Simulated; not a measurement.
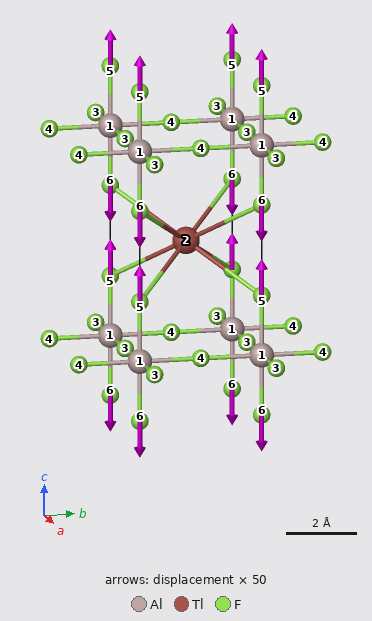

A relaxation of solid AlTlF₄ (set up in P4/mmm). The starting structure is drawn; purple arrows show the displacements (the part carried along by the change of the cell is left out), 50 times their true length.

A ball-and-stick model of the cell of the calculation, seen slightly off an axis.

Case: volume × 0.94, shape and atoms relaxed.

Computed with an electronic-structure code, DFT r2SCAN, scalar-relativistic, plane waves, PAW.

The input:
```yaml
crystal:
  lattice:
    - [3.5834937133, 0.0, 0.0]
    - [0.0, 3.5834937133, 0.0]
    - [0.0, 0.0, 6.14347914]
  atoms:
    - { symbol: Al, position: [0.0, 0.0, 0.0] }
    - { symbol: Tl, position: [0.5, 0.5, 0.5] }
    - { symbol: F, position: [0.5, 0.0, 0.0] }
    - { symbol: F, position: [0.0, 0.5, 0.0] }
    - { symbol: F, position: [0.0, 0.0, 0.2842378577] }
    - { symbol: F, position: [0.0, 0.0, 0.7157621423] }
basis:
  ecutwfc: 500
kpoints:
  mp_grid: { grid: [6, 6, 4] }
hamiltonian:
  xc: r2scan
scf:
  occupations: { method: gaussian, width: 0.02 }
output:
  forces: true
  stress: true
  eigenvalues: true
relax:
  adjacent_minimum: "off"
  f_tol: 0.01
  max_steps: 30
  cell: { stress_tol: 0.1, fix: [volume] }
```

Launched with:
```bash
dft run input.yaml --threads 1 --pin off --max-ram 2560MiB --backend cpu --events-out ev --progress --plain --runs-dir out
```

Question: Atoms of which element are displaced furthest, and by how much?

Answer: Fluorine: up to 0.021 Å, against 0.000 Å for thallium.

Question: What happened in the run?

Answer: Over 3 accepted moves (4 points after the start) the energy falls by 6.5 meV per cell of the calculation. The largest force component goes from 0.34 to 0.0073 eV/Å. The pressure goes from 5.66 to 4.83 GPa. At 1 point the geometry stayed and the basis and grid were re-selected for the new cell (energy shift of less than 0.05 meV per cell of the calculation at most each time). The largest moves relative to the cell, 0.021 Å, are those of F5 and F6. F5 goes along +c. Tl and Al stay in place. The drawn cell changes at constant volume: a = b 3.583 → 3.595 Å (+0.3 %), c 6.143 → 6.106 Å (−0.6 %). Among the contacts that change: Al1–F5 1.746 → 1.757 Å, Tl2–F5 2.860 → 2.853 Å, Al1–F3 1.792 → 1.797 Å. The space group stays P4/mmm (No. 123).

The r2SCAN fixed-volume relaxation behind this (6 atoms in its input) took 28 s on one thread (processor not recorded). The program was a development build.
